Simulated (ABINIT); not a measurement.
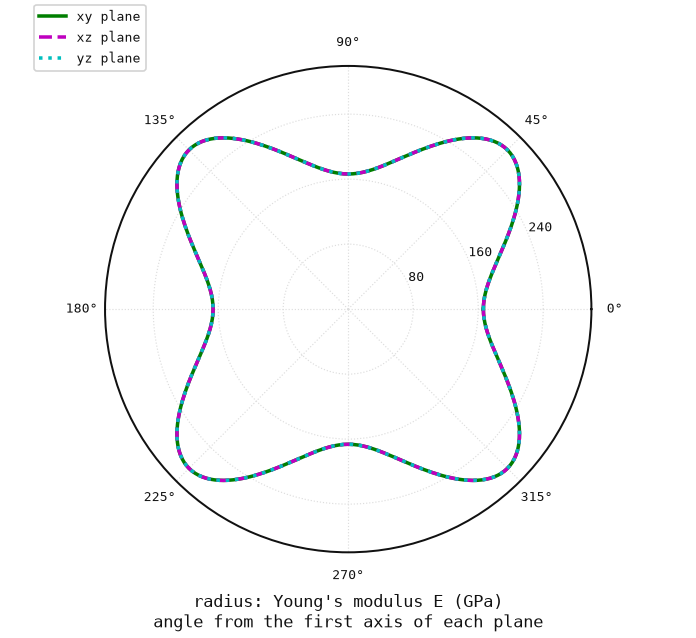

The plot gives the computed Young's modulus as a function of direction in the xy, xz and yz planes.

Calculation (ABINIT 10.8.3): plane-wave DFT, no spin polarisation; elastic constants in Voigt order on the axes of the given cell. Level: PBEsol.

Question: For which of these solids was it computed?
A. SiC, F-43m (No. 216), 10.3 Å³/atom
B. GaN, F-43m (No. 216), 11.4 Å³/atom
C. GaP, F-43m (No. 216), 20.1 Å³/atom

Answer: B, GaN: E along x, y, z: 166, 166, 166 GPa. The others give: GaP, E along x, y, z: 96.8, 96.8, 96.8 GPa; SiC, E along x, y, z: 320, 320, 320 GPa.

Timing: 3 timed runs behind this (PBEsol elastic-constant) took 3.9 to 9.9 min of wall time each, on 1 to 4 threads or MPI ranks of Arm Neoverse V1 or Arm Neoverse V2. Shared hosts.
